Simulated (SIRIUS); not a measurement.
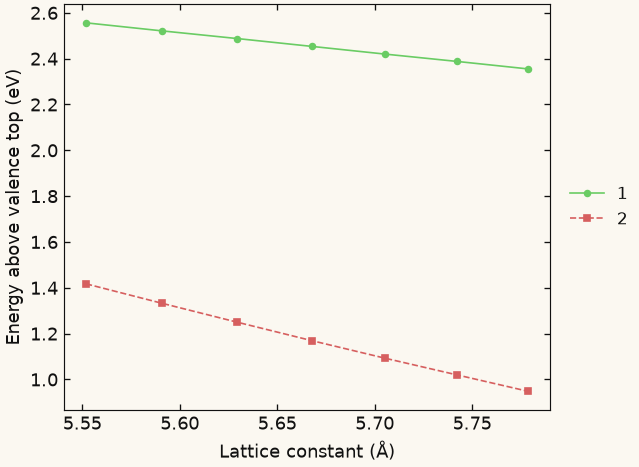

Lowest conduction level at each named k point, counted from the valence-band top at Γ. The curves are numbered.

System: zincblende ZnSe, space group F-43m, 2 atoms in the primitive cell. The cell is scaled uniformly. Computed with SIRIUS 7.10.0: PBEsol, PseudoDojo 0.4.1 PBEsol standard (scalar relativistic), no spin polarisation, no spin-orbit coupling, 8×8×8 k mesh, 1177 eV cutoff, Fermi-Dirac smearing of 0.05 eV.

### Which curve belongs to which k point: L and Γ?

1 is L; 2 is Γ. Γ falls by 0.47 eV and L falls by 0.21 eV.

### Which of these conduction levels is lowest, and does that change?

The lowest is the one at Γ, over the whole range, so among these points the gap stays direct.

Spin-orbit coupling is left out, which matters for Se. LDA, GGA and most meta-GGA functionals understate gaps. W is left out: the lowest level there has a kink along the series, as when two levels cross.

Run times: 7 timed runs behind this (PBEsol single point; inputs of 2 atoms) took 60 to 68 s of wall time each (median 63 s), on one thread of Arm Neoverse V2. The hosts were shared, so the times are rough.
